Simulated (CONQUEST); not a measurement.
# Energy of W2C along an even scaling of the cell

System: W2C (P-3m1, 6 atoms in the cell).
Method: Kohn-Sham DFT of a periodic cell, PBE, PseudoDojo NC PBE, no spin polarisation (CONQUEST 1.3).

The 7 runs differ only in the geometry, by an even scaling of the cell at fixed fractional positions. The structure derives from a Materials Project entry.

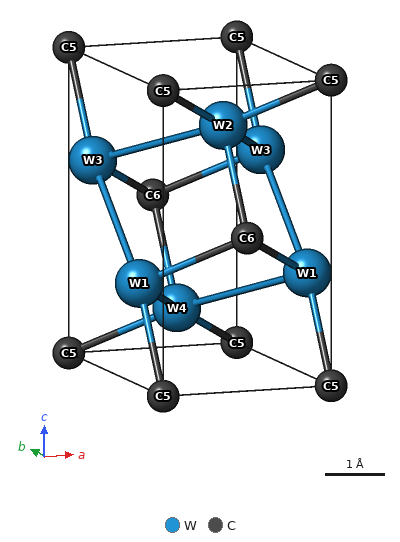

Figure 1. The structure of run 4 (ball-and-stick view of the cell of the calculation, seen slightly off an axis; atoms are numbered from 1 in the order of the input).

### Input of run 4
```
IO.Title W2C
IO.Coordinates coords.dat
IO.FractionalAtomicCoords T
IO.Iprint 2
IO.Iprint_init 1
General.NumberOfSpecies 2
General.PseudopotentialType hamann
AtomMove.TypeOfRun static
AtomMove.FullStress T
Grid.PointsAlongX 32
Grid.PointsAlongY 48
Grid.PointsAlongZ 60
DM.SolutionMethod diagon
Diag.MPMesh T
Diag.GammaCentred T
Diag.MPMeshX 5
Diag.MPMeshY 3
Diag.MPMeshZ 3
Diag.kT 0.00183747
minE.SCTolerance 1e-6
SC.MaxIters 100
IO.AtomChargeOutput T
%block ChemicalSpeciesLabel
1 183.850 W
2 12.010 C
%endblock
```

Command:
```bash
Conquest
```

Lattice vectors (Å) and fractional positions of run 4:
```
   3.070046    0.000000    0.000000
   0.000000    4.678428    0.000000
   0.000000    0.000000    5.317475
W   0.000000  0.253669  0.333333
W   0.500000  0.253669  0.833333
W   0.000000  0.746331  0.666667
W   0.500000  0.746331  0.166667
C   0.000000  0.000000  0.000000
C   0.500000  0.000000  0.500000
```

Run 5 has the same physical settings and fractional positions; its lattice vectors (Å) are:
```
   3.090378    0.000000    0.000000
   0.000000    4.709412    0.000000
   0.000000    0.000000    5.352691
```

### Results, with one run withheld

| run | volume per atom (Å³) | free energy per atom, from the lowest run given (meV) | pressure (GPa) |
| --- | --- | --- | --- |
| 1 | 11.965 | 72.44 | 28.07 |
| 2 | 12.220 | 34.98 | 19.13 |
| 3 | 12.475 | 11.29 | 10.86 |
| 4 | 12.729 | 0.00 | 3.46 |
| 5 | 12.984 | ? | ? |
| 6 | 13.238 | 9.73 | −8.99 |
| 7 | 13.493 | 28.28 | −14.35 |

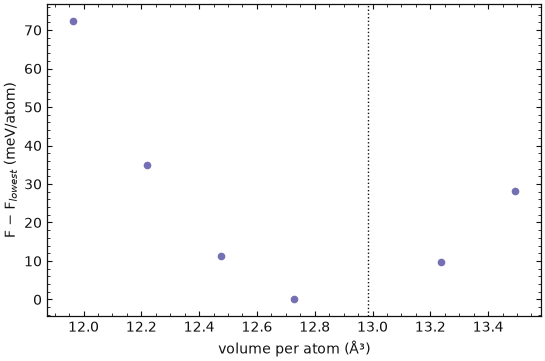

Figure 2. Free energy per atom of the runs given; the dotted line marks run 5.

What should run 5 give?

A cubic polynomial in V^(−2/3) (the Birch–Murnaghan form), fitted to the 6 runs given, misses them by at most 0.08 meV per atom. With x = V^(−2/3) − 0.18402 Å⁻², it reads F = 1.7216 + 3322.9 x + 9.1236e+05 x² + 1.4976e+06 x³ (meV per atom). At run 5 it gives −0.08 meV per atom, and the run itself gives −0.13. The slope of the fit gives a pressure −dF/dV of −3.14 GPa there, and the run prints −3.26 GPa. The two needn't agree exactly: the fit is approximate, and the printed stress carries an error of its own. The fit has its minimum at 12.859 Å³ per atom, where V d²F/dV² gives 332 GPa. Cell shape and fractional positions are held, so this is the stiffness under even scaling; the relaxed bulk modulus wasn't computed.

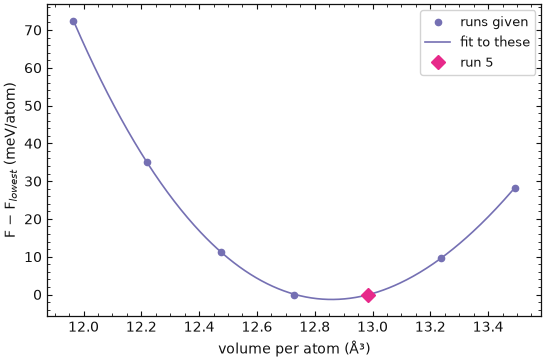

Figure 3. The fit and the withheld run.

### Some lines of the output (run 5)
```
[...]
          DFT Total Energy                 :      -315.180962149641687 Ha
          Free Energy (E-TS)               :      -315.385049567236194 Ha
          DFT Total Energy                 :      -315.376525779053736 Ha
          Free Energy (E-TS)               :      -315.383483777827905 Ha
          DFT Total Energy                 :      -315.380310594251341 Ha
          Free Energy (E-TS)               :      -315.382915953256372 Ha
          DFT Total Energy                 :      -315.381910312518698 Ha
          Free Energy (E-TS)               :      -315.382911038575116 Ha
          DFT Total Energy                 :      -315.381912621342337 Ha
          Free Energy (E-TS)               :      -315.382910779409258 Ha
          DFT Total Energy                 :      -315.381912867969390 Ha
      | Free Energy as E-TS      =      -315.382910779409258 Ha
      |* DFT total energy        =      -315.381912867969390 Ha
    force: Average pressure:     -3.25674304 GPa
```

Notes: Spin–orbit coupling is left out, which matters for W. With a small basis of atomic orbitals these values can differ much from converged plane-wave results.

Timing: 7 timed runs behind this (PBE equation of state) needed 94 s to 2.1 min of wall time each (median 1.8 min), on one thread of Intel Xeon Platinum 8559C (Emerald Rapids). The hosts were shared with other jobs.
